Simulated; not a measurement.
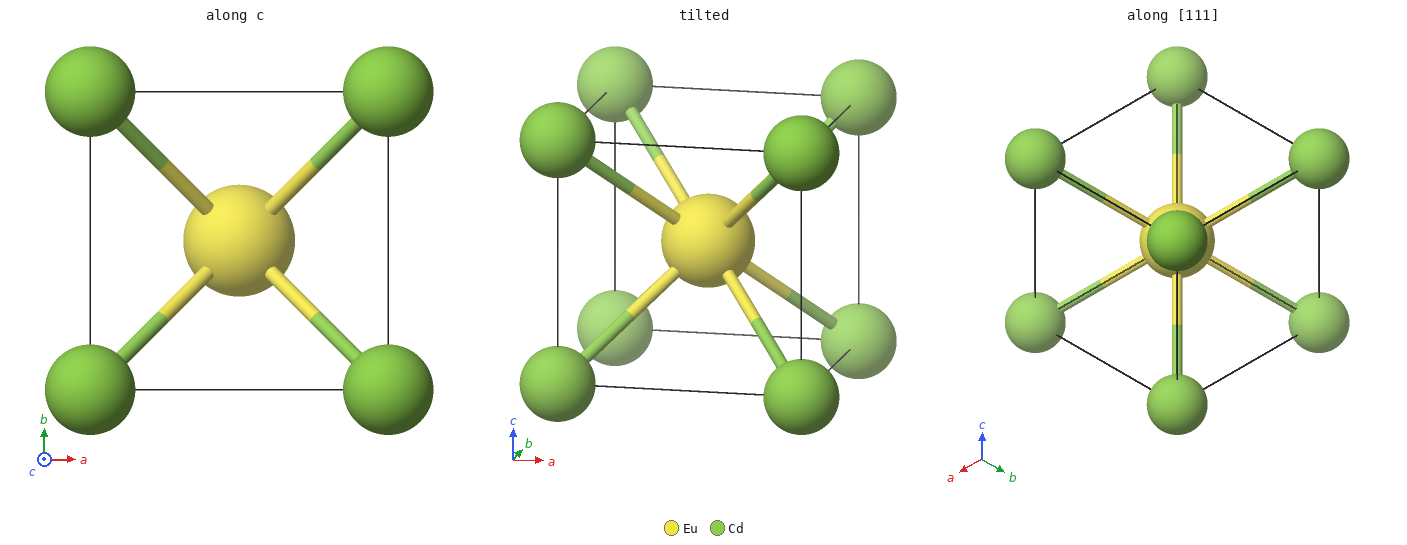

The image is a ball-and-stick drawing of a crystal, viewed along the c axis, slightly off an axis and along [111]. Atoms at the boundary of the conventional unit cell (the box) are drawn once for each face, edge or corner they touch.

### Read off the composition.

EuCd. The cell holds 1 Eu, 1 Cd, counting shared atoms by their share.

### Lattice type?

Primitive cubic.

### State the space group and its number.

Pm-3m (No. 221), with Eu on 1b and Cd on 1a.

### Which prototype does it follow?

Caesium chloride (CsCl, B2) type.

### What extended units do the bonds make?

The bonds build a three-dimensional framework.

The structure comes from a structure listed in the Materials Project. Earlier steps of the study may have refined or changed the cell and positions. It was run through an electronic-structure code as a DFT input.

Time and hardware: the run behind this (2 atoms in its input) needed 21 s on 3 threads of AMD EPYC 7B13 (Zen 3), with a peak memory of 1 GiB. The host was shared with other jobs. The program was a development build.
